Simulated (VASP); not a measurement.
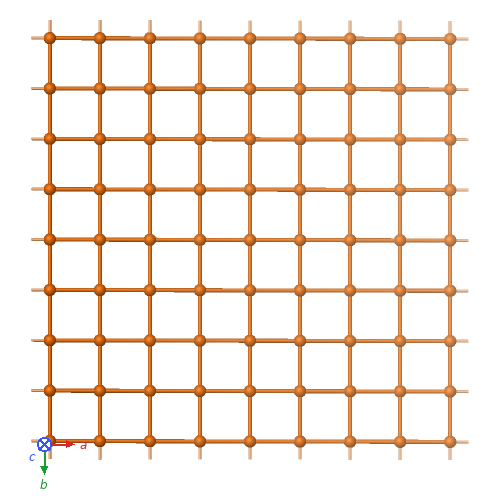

The picture shows a finite piece of the underlying net of a crystal structure, nodes on the atoms' positions. Nodes are coloured by topological kind. One layer is drawn. Short stubs are edges that leave the cut-out.

Q: What net is this?

A: A uninodal 4-connected, two-periodic (layers) net. It is the sql net, known from the square lattice.

Q: Give point symbol and coordination sequence.

A: 4^4.6^2, sequence 4, 8, 12, 16, 20, 24.

The net was derived as follows. CaCuO₂ (space group P4/mmm, No. 123): an entry of the Crystallography Open Database, as set up for an electronic-structure calculation. Bonds are taken as Cu–O below 2.2 Å; Ca is left out of the net, as the electropositive filling of the structure; no other contact counts. Simplification: prune 0- and 1-connected atoms, fold 2-connected ones into links. Cu is a 4-connected node. O becomes part of the edges.

Timing: the PBE single point behind this (4 atoms in its input) took 32 s of wall time on one MPI rank of AMD EPYC 9R45 (Zen 5). Launch command: `mpirun -np 1 vasp_std > vasp.out`. The host was shared, so the time is rough.
